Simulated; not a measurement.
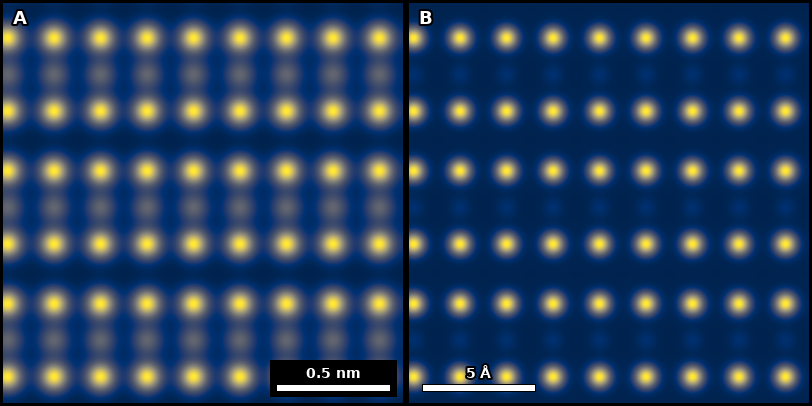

Two simulated images of the same area of Tl2S (P-3m1, No. 164) along [210], with a probe of 0.77 Å. One is incoherent Z contrast (Z^1.6 per atom), the other the projected potential of neutral atoms blurred by the probe (iDPC-like, thin sample). Brightness is counted from the darkest point of the image. Model: coordinates from a relaxation with DFT, r2SCAN+rVV10, plane waves, PAW.

> Which panel is which, and how can one tell?

B is the Z-contrast image and A the potential image. The columns of 1 S per repeat reach about 7 % of the brightest peak (1 Tl) in B but about 38 % in A, mainly since the potential grows much more slowly with atomic number.

The r2SCAN+rVV10 relaxation behind this (3 atoms in its input) needed 95 s of wall time on 2 threads of Arm Neoverse N1. The host was shared, and the program was a development build.
